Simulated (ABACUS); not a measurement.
## Bi: band-structure run

- system: Bi (2 atoms in the cell)
- method: Kohn-Sham DFT of a periodic cell, WC, SSSP 1.3 efficiency PBE, no spin polarisation (ABACUS 3.10.1)

The structure derives from an entry of the Crystallography Open Database. It belongs to a series of runs on one base structure; here: bands on the converged density.

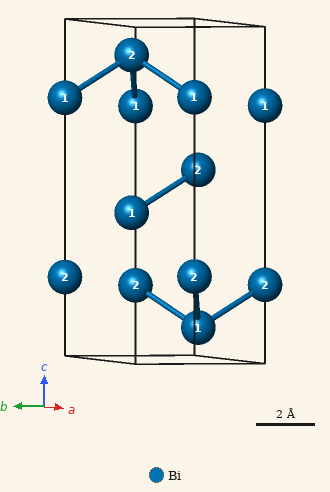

**Figure 1.** The input geometry (ball-and-stick view of the cell 3 times as large as that of the calculation, set on its symmetry axes, seen at an oblique angle; atoms are numbered from 1 in the order of the input).

Results in brief:

| quantity | value |
| --- | --- |
| outcome | converged |
| space group (tolerance 0.01 Å) | R-3m (166) |
| electrons treated | 30 |
| Fermi energy of the self-consistent step | 9.593 eV |
| hardware | 4 threads of Intel Xeon @ 2.50GHz (Skylake/Cascade Lake), 16 GiB of memory available, shared host |
| wall time | 22 s (CPU time 88 s) |
| peak memory | 1.4 GiB |

Spin–orbit coupling is left out, which matters for Bi.

The input:
```
INPUT_PARAMETERS
suffix              Bi
calculation         nscf
basis_type          pw
pseudo_dir          ./
symmetry            -1
dft_functional      wc
ecutwfc             55.0
pseudo_rcut         10
nspin               1
nbands              25
ks_solver           dav
smearing_method     fd
smearing_sigma      0.00367493
scf_thr             1e-08
scf_nmax            100
mixing_type         broyden
mixing_beta         0.7
ecutrho             440.0
init_chg            file
pw_diag_thr         1e-07
out_band            1
kpar                4
```

File STRU:
```
ATOMIC_SPECIES
Bi 208.9804 Bi_pbe_v1.uspp.F.UPF

LATTICE_CONSTANT
1.8897261246

LATTICE_VECTORS
2.2675000000 1.3091417354 3.9380000000
-2.2675000000 1.3091417354 3.9380000000
0.0000000000 -2.6182834708 3.9380000000

ATOMIC_POSITIONS
Direct

Bi
0.0
2
0.7660000000 0.7660000000 0.7660000000 1 1 1
0.2340000000 0.2340000000 0.2340000000 1 1 1
```

File KPT:
```
K_POINTS
13
Line
0.00000000 0.00000000 0.00000000 10 // G
0.50000000 0.00000000 0.00000000 10 // L
0.50000000 0.24034345 -0.24034345 1 // B1
0.75965655 0.50000000 0.24034345 10 // B
0.50000000 0.50000000 0.50000000 10 // Z
0.00000000 0.00000000 0.00000000 10 // G
0.37017172 0.00000000 -0.37017172 1 // X
0.62982828 0.37017172 0.00000000 10 // Q
0.50000000 0.50000000 0.00000000 10 // F
0.62982828 0.62982828 0.24034345 10 // P1
0.50000000 0.50000000 0.50000000 1 // Z
0.50000000 0.00000000 0.00000000 10 // L
0.75965655 0.37017172 0.37017172 1 // P
```

Run as:
```bash
OMP_NUM_THREADS=1 mpirun -np 4 abacus > log
```

What the program printed:
```
ABACUS v3.10.1

               Atomic-orbital Based Ab-initio Computation at UStc

 ------------------------------------------------------------------------------------

 READING GENERAL INFORMATION
                           global_out_dir = OUT.Bi/
                           global_in_card = INPUT
                               pseudo_dir = ./
                              orbital_dir =
                                    DSIZE = 4
                                    GSIZE = 1

 READING UNITCELL INFORMATION
                                    ntype = 1
                  lattice constant (Bohr) = 1.88973
              lattice constant (Angstrom) = 1

 READING ATOM TYPE 1
                               atom label = Bi
                      L=0, number of zeta = 1
                      L=1, number of zeta = 1
                      L=2, number of zeta = 1
             number of atom for this type = 2

                        TOTAL ATOM NUMBER = 2
DIRECT COORDINATES
    atom                   x                   y                   z     mag                  vx                  vy                  vz
taud_Bi1            0.7660000000        0.7660000000        0.7660000000  0.0000        0.0000000000        0.0000000000        0.0000000000
taud_Bi2            0.2340000000        0.2340000000        0.2340000000  0.0000        0.0000000000        0.0000000000        0.0000000000

                          Volume (Bohr^3) = 473.323
                             Volume (A^3) = 70.1391

 Lattice vectors: (Cartesian coordinate: in unit of a_0)
              +2.2675            +1.30914              +3.938
              -2.2675            +1.30914              +3.938
                   +0            -2.61828              +3.938
 Reciprocal vectors: (Cartesian coordinate: in unit of 2 pi/a_0)
            +0.220507            +0.12731          +0.0846453
            -0.220507            +0.12731          +0.0846453
                   +0            -0.25462          +0.0846453
 The esolver type has been set to : ksdft_pw

                PAO radial cut off (Bohr) = 10

 Read in pseudopotential file is Bi_pbe_v1.uspp.F.UPF
                     pseudopotential type = US
          exchange-correlation functional = PBE
                 nonlocal core correction = 1
                        valence electrons = 15
                                     lmax = 2
                           number of zeta = 3
                     number of projectors = 6
                           L of projector = 0
                           L of projector = 0
                           L of projector = 1
                           L of projector = 1
                           L of projector = 2
                           L of projector = 2
 XC functional updated to : wc
          exchange-correlation functional = WC
     initial pseudo atomic orbital number = 18

 SETUP THE ELECTRONS NUMBER
            electron number of element Bi = 15
      total electron number of element Bi = 30
            AUTOSET number of electrons:  = 30
                           occupied bands = 15
                                   NBANDS = 25
                                   NLOCAL = 18

%%%%%%%%%%%%%%%%%%%%%%%%%%%%%%%%%%%%%%%%%%%%%%%%%%%%%%%%%%%%%%%%%%%%%%%%%%%%%%%%%%%%%%%%%%%%%%%%%%%%%%%%%%
 Warning: the number of valence electrons in pseudopotential > 5 for Bi: [Xe] 4f14 5d10 6s2 6p3
 Pseudopotentials with additional electrons can yield (more) accurate outcomes, but may be less efficient.
 If you're confident that your chosen pseudopotential is appropriate, you can safely ignore this warning.
%%%%%%%%%%%%%%%%%%%%%%%%%%%%%%%%%%%%%%%%%%%%%%%%%%%%%%%%%%%%%%%%%%%%%%%%%%%%%%%%%%%%%%%%%%%%%%%%%%%%%%%%%%

 SETUP THE PLANE WAVE BASIS
 energy cutoff for charge/potential (unit:Ry) = 220
            fft grid for charge/potential = [ 45, 45, 45 ]
                        fft grid division = [ 1, 1, 1 ]
        big fft grid for charge/potential = [ 60, 60, 60 ]
                                     nbxx = 216000
                                     nrxx = 91125

 SETUP PLANE WAVES FOR CHARGE/POTENTIAL
                    number of plane waves = 26051
                         number of sticks = 1177

 PARALLEL PW FOR CHARGE/POTENTIAL
     PROC   COLUMNS(POT)             PW
        1           1177          26051
 --------------- sum -------------------
        1           1177          26051
                            number of |g| = 1903
                                  max |g| = 19.8976
                                  min |g| = 0

 energy cutoff for dense charge/potential (unit:Ry) = 440
      fft grid for dense charge/potential = [ 60, 60, 60 ]
                                     nrxx = 216000

 SETUP PLANE WAVES FOR dense CHARGE/POTENTIAL
                    number of plane waves = 73843
                         number of sticks = 2353

 PARALLEL PW FOR dense CHARGE/POTENTIAL
     PROC   COLUMNS(POT)             PW
        1           2353          73843
 --------------- sum -------------------
        1           2353          73843
                            number of |g| = 4973
                                  max |g| = 39.7871
                                  min |g| = 0

----------- Double Check Mixing Parameters Begin ------------
mixing_type: broyden
mixing_beta: 0.7
mixing_gg0: 1
mixing_gg0_min: 0.1
mixing_ndim: 8
----------- Double Check Mixing Parameters End ------------

 SETUP K-POINTS
                                    nspin = 1
                                   nkstot = 94
K-POINTS DIRECT COORDINATES
 KPOINTS    DIRECT_X    DIRECT_Y    DIRECT_Z  WEIGHT
       1  0.00000000  0.00000000  0.00000000  1.0000
       2  0.05000000  0.00000000  0.00000000  1.0000
       3  0.10000000  0.00000000  0.00000000  1.0000
       4  0.15000000  0.00000000  0.00000000  1.0000
       5  0.20000000  0.00000000  0.00000000  1.0000
       6  0.25000000  0.00000000  0.00000000  1.0000
       7  0.30000000  0.00000000  0.00000000  1.0000
       8  0.35000000  0.00000000  0.00000000  1.0000
       9  0.40000000  0.00000000  0.00000000  1.0000
      10  0.45000000  0.00000000  0.00000000  1.0000
      11  0.50000000  0.00000000  0.00000000  1.0000
      12  0.50000000  0.02403434 -0.02403434  1.0000
      13  0.50000000  0.04806869 -0.04806869  1.0000
      14  0.50000000  0.07210303 -0.07210303  1.0000
      15  0.50000000  0.09613738 -0.09613738  1.0000
      16  0.50000000  0.12017172 -0.12017172  1.0000
      17  0.50000000  0.14420607 -0.14420607  1.0000
      18  0.50000000  0.16824041 -0.16824041  1.0000
      19  0.50000000  0.19227476 -0.19227476  1.0000
      20  0.50000000  0.21630911 -0.21630911  1.0000
      21  0.50000000  0.24034345 -0.24034345  1.0000
      22  0.75965655  0.50000000  0.24034345  1.0000
      23  0.73369089  0.50000000  0.26630910  1.0000
      24  0.70772524  0.50000000  0.29227476  1.0000
      25  0.68175959  0.50000000  0.31824041  1.0000
      26  0.65579393  0.50000000  0.34420607  1.0000
      27  0.62982827  0.50000000  0.37017172  1.0000
      28  0.60386262  0.50000000  0.39613738  1.0000
      29  0.57789696  0.50000000  0.42210303  1.0000
      30  0.55193131  0.50000000  0.44806869  1.0000
[... 64 further k points ...]

           k-point number in this process = 24
       minimum distributed K point number = 23

[... K-POINTS CARTESIAN COORDINATES: 24 rows ...]

[... K-POINTS DIRECT COORDINATES: 24 rows ...]

 SETUP PLANE WAVES FOR WAVE FUNCTIONS
     energy cutoff for wavefunc (unit:Ry) = 55
              fft grid for wave functions = [ 45, 45, 45 ]
                    number of plane waves = 4069
                         number of sticks = 341

 PARALLEL PW FOR WAVE FUNCTIONS
     PROC   COLUMNS(POT)             PW
        1            341           4069
 --------------- sum -------------------
        1            341           4069

 SETUP NONLOCAL PSEUDOPOTENTIALS IN PLANE WAVE BASIS
 Bi non-local projectors:
 projector 1 L=0
 projector 2 L=0
 projector 3 L=1
 projector 4 L=1
 projector 5 L=2
 projector 6 L=2
      TOTAL NUMBER OF NONLOCAL PROJECTORS = 36

 Init Non-Local PseudoPotential table :
 Init Non-Local-Pseudopotential done.

                                     npwx = 3280

 Make real space PAO into reciprocal space.
       max mesh points in Pseudopotential = 789
     dq(describe PAO in reciprocal space) = 0.01
                                    max q = 894

 number of pseudo atomic orbitals for Bi is 3
WARNING: norm of atomic wavefunction # 3 of atomic type Bi is 0.99999, renormalized

 -------------------------------------------
 NONSELF-CONSISTENT
 -------------------------------------------
                                 init_chg = file
 try to read charge from file
 Read in the charge density: OUT.Bi//Bi-CHARGE-DENSITY.restart

 PW ALGORITHM --------------- ION=   1  ELEC=   1--------------------------------
 k(1/94) Iter steps (avg)=9 threshold=1e-07
 k(2/94) Iter steps (avg)=11 threshold=1e-07
 k(3/94) Iter steps (avg)=11 threshold=1e-07
 k(4/94) Iter steps (avg)=11 threshold=1e-07

 k(5/94) Iter steps (avg)=12 threshold=1e-07
 k(6/94) Iter steps (avg)=15 threshold=1e-07
 k(7/94) Iter steps (avg)=20 threshold=1e-07
 k(8/94) Iter steps (avg)=20 threshold=1e-07
 k(9/94) Iter steps (avg)=26 threshold=1e-07
 k(10/94) Iter steps (avg)=28 threshold=1e-07
 k(11/94) Iter steps (avg)=30 threshold=1e-07
 k(12/94) Iter steps (avg)=29 threshold=1e-07
 k(13/94) Iter steps (avg)=28 threshold=1e-07
 k(14/94) Iter steps (avg)=20 threshold=1e-07
 k(15/94) Iter steps (avg)=19 threshold=1e-07
 k(16/94) Iter steps (avg)=24 threshold=1e-07
 k(17/94) Iter steps (avg)=25 threshold=1e-07
 k(18/94) Iter steps (avg)=26 threshold=1e-07
 k(19/94) Iter steps (avg)=24 threshold=1e-07
 k(20/94) Iter steps (avg)=20 threshold=1e-07
 k(21/94) Iter steps (avg)=23 threshold=1e-07
 k(22/94) Iter steps (avg)=21 threshold=1e-07
 k(23/94) Iter steps (avg)=19 threshold=1e-07
 k(24/94) Iter steps (avg)=17 threshold=1e-07
[... levels at 24 k points of this process ...]

 Density error is 0.00000000000
                          Error Threshold = 1.00000000000e-07
----------------------------------------------------------
     Energy           Rydberg                 eV
----------------------------------------------------------
 E_KohnSham     -370.1508192761      -5036.1602615227
 E_KS(sigma->0) -370.1505799682      -5036.1570055725
 E_Harris       -370.1508192761      -5036.1602615227
 E_band         -15.9803839168       -217.4242774961
 E_one_elec     -108.2464926790      -1472.7690889495
 E_Hartree      72.2902651012        983.5595153072
 E_xc           -128.8733513336      -1753.4118984933
 E_Ewald        -205.3207617490      -2793.5322774867
 E_entropy(-TS) -0.0004786157        -0.0065119005
 E_descf        0.0000000000         0.0000000000
 E_exx          0.0000000000         0.0000000000
 E_Fermi        0.7060687639         9.6065583695
----------------------------------------------------------

 charge density convergence is achieved
 final etot is -5036.1602615 eV
 EFERMI = 9.6065583695 eV

 STATE ENERGY(eV) AND OCCUPATIONS    NSPIN == 1
 1/24 kpoint (Cartesian) = 0.0000 0.0000 0.0000 (3275 pws)
       1       -13.1940      0.0212766
       2       -13.1940      0.0212766
       3       -13.0395      0.0212766
       4       -13.0395      0.0212766
       5       -13.0228      0.0212766
       6       -12.8512      0.0212766
       7       -12.8388      0.0212766
       8       -12.8388      0.0212766
       9       -12.7142      0.0212766
      10       -12.7142      0.0212766
      11       -3.46847      0.0212766
      12        2.19433      0.0212766
      13        8.18973      0.0212766
      14        8.45350      0.0212766
      15        8.45350      0.0212766
      16        12.1727    1.09401e-24
      17        12.6430    8.98563e-29
      18        12.6430    8.98562e-29
      19        15.2981    7.78731e-52
      20        15.4366    4.88336e-53
      21        15.4366    4.88336e-53
      22        15.6859    3.33536e-55
      23        16.0211    4.09505e-58
      24        17.5573    1.85435e-71
      25        17.5573    1.85435e-71

 2/24 kpoint (Cartesian) = 0.011025 0.0063655 0.0042323 (3275 pws)
       1       -13.1921      0.0212766
       2       -13.1916      0.0212766
       3       -13.0387      0.0212766
       4       -13.0380      0.0212766
       5       -13.0216      0.0212766
       6       -12.8523      0.0212766
       7       -12.8400      0.0212766
       8       -12.8397      0.0212766
       9       -12.7168      0.0212766
      10       -12.7161      0.0212766
      11       -3.44481      0.0212766
      12        2.13775      0.0212766
      13        8.20284      0.0212766
      14        8.45121      0.0212766
      15        8.45157      0.0212766
      16        12.1419    2.02207e-24
      17        12.5022    1.50058e-27
      18        12.5826    3.01074e-28
      19        15.1479    1.57259e-50
      20        15.2478    2.13302e-51
      21        15.4546    3.41093e-53
      22        15.9431    1.94872e-57
      23        16.4037    1.94250e-61
      24        17.6964    1.14872e-72
      25        17.7322    5.62141e-73

 3/24 kpoint (Cartesian) = 0.022051 0.012731 0.0084645 (3275 pws)
       1       -13.1866      0.0212766
       2       -13.1845      0.0212766
       3       -13.0362      0.0212766
       4       -13.0338      0.0212766
       5       -13.0178      0.0212766
       6       -12.8559      0.0212766
       7       -12.8436      0.0212766
       8       -12.8420      0.0212766
       9       -12.7246      0.0212766
      10       -12.7220      0.0212766
      11       -3.37401      0.0212766
      12        1.97331      0.0212766
      13        8.23465      0.0212766
      14        8.44530      0.0212766
      15        8.45244      0.0212766
      16        12.0039    3.19756e-23
      17        12.1981    6.57403e-25
      18        12.4119    9.13329e-27
      19        14.8326    8.61374e-48
      20        15.1982    5.74340e-51
      21        15.5322    7.21900e-54
      22        16.5134    2.16822e-62
      23        17.0785    2.67496e-67
      24        18.0774    5.63308e-76
      25        18.1988    4.97277e-77

 4/24 kpoint (Cartesian) = 0.033076 0.019096 0.012697 (3270 pws)
       1       -13.1777      0.0212766
       2       -13.1730      0.0212766
       3       -13.0324      0.0212766
       4       -13.0268      0.0212766
       5       -13.0116      0.0212766
       6       -12.8621      0.0212766
       7       -12.8496      0.0212766
       8       -12.8454      0.0212766
       9       -12.7372      0.0212766
      10       -12.7313      0.0212766
      11       -3.25664      0.0212766
      12        1.71520      0.0212766
      13        8.26338      0.0212766
      14        8.43834      0.0212766
      15        8.47649      0.0212766
      16        11.6397    4.65841e-20
      17        11.9549    8.51801e-23
      18        12.1606    1.39273e-24
      19        14.6679    2.31919e-46
      20        15.2521    1.95424e-51
      21        15.7045    2.29904e-55
      22        17.2642    6.52522e-69
      23        17.8667    3.81107e-74
      24        18.6312    8.72650e-81
      25        18.8607    8.86668e-83

 5/24 kpoint (Cartesian) = 0.044101 0.025462 0.016929 (3280 pws)
       1       -13.1659      0.0212766
       2       -13.1572      0.0212766
       3       -13.0277      0.0212766
       4       -13.0174      0.0212766
       5       -13.0027      0.0212766
       6       -12.8713      0.0212766
       7       -12.8578      0.0212766
       8       -12.8497      0.0212766
       9       -12.7540      0.0212766
      10       -12.7437      0.0212766
      11       -3.09370      0.0212766
      12        1.38283      0.0212766
      13        8.27180      0.0212766
      14        8.43362      0.0212766
      15        8.54097      0.0212766
      16        11.2009    3.02018e-16
      17        11.6919    1.63891e-20
      18        11.8662    5.02240e-22
      19        14.6853    1.64029e-46
      20        15.4385    4.69754e-53
      21        15.9830    8.75940e-58
      22        18.1166    2.57233e-76
      23        18.7371    1.04912e-81
      24        19.3005    1.34012e-86
      25        19.6534        0.00000

 6/24 kpoint (Cartesian) = 0.055127 0.031827 0.021161 (3272 pws)
       1       -13.1519      0.0212766
       2       -13.1376      0.0212766
       3       -13.0224      0.0212766
       4       -13.0060      0.0212766
       5       -12.9916      0.0212766
       6       -12.8835      0.0212766
       7       -12.8679      0.0212766
       8       -12.8544      0.0212766
       9       -12.7740      0.0212766
      10       -12.7583      0.0212766
      11       -2.88680      0.0212766
      12       0.997118      0.0212766
      13        8.26987      0.0212766
      14        8.43406      0.0212766
      15        8.63852      0.0212766
      16        10.7781    1.41802e-12
      17        11.3801    8.37515e-18
      18        11.5632    2.15002e-19
      19        14.8735    3.80060e-48
      20        15.7580    7.89703e-56
      21        16.3618    4.48951e-61
      22        18.9955    5.98250e-84
      23        19.6658        0.00000
      24        20.0433        0.00000
      25        20.5383        0.00000

[... levels at 18 further k points ...]

 --------------------------------------------
 !FINAL_ETOT_IS -5036.160261522702 eV
 --------------------------------------------

 Output bands in file: OUT.Bi/BANDS_1.dat
```

Standard output:
```
ABACUS v3.10.1

               Atomic-orbital Based Ab-initio Computation at UStc

 dft_functional readin is: wc
 dft_functional in pseudopot file is: PBE
 Please make sure this is what you need

%%%%%%%%%%%%%%%%%%%%%%%%%%%%%%%%%%%%%%%%%%%%%%%%%%%%%%%%%%%%%%%%%%%%%%%%%%%%%%%%%%%%%%%%%%%%%%%%%%%%%%%%%
 Warning: the number of valence electrons in pseudopotential > 5 for Bi: [Xe] 4f14 5d10 6s2 6p3
 Pseudopotentials with additional electrons can yield (more) accurate outcomes, but may be less efficient.
 If you're confident that your chosen pseudopotential is appropriate, you can safely ignore this warning.
%%%%%%%%%%%%%%%%%%%%%%%%%%%%%%%%%%%%%%%%%%%%%%%%%%%%%%%%%%%%%%%%%%%%%%%%%%%%%%%%%%%%%%%%%%%%%%%%%%%%%%%%%

 UNIFORM GRID DIM        : 45 * 45 * 45
 UNIFORM GRID DIM(BIG)   : 60 * 60 * 60
 UNIFORM GRID DIM(DENSE) : 60 * 60 * 60
 ---------------------------------------------------------
 ---------------------------------------------------------
 SPIN    KPOINTS         PROCESSORS  THREADS
 1       94              4           4
 ---------------------------------------------------------
 Use plane wave basis
 ---------------------------------------------------------
 ELEMENT NATOM       XC
 Bi      2
 ---------------------------------------------------------
 Initial plane wave basis and FFT box
 ---------------------------------------------------------
 -------------------------------------------
 NONSELF-CONSISTENT :
 -------------------------------------------
 START CHARGE      : file
 ITER       ETOT/eV          EDIFF/eV         DRHO     TIME/s
 DA1     -5.03616026e+03   0.00000000e+00   0.0000e+00  18.01
```
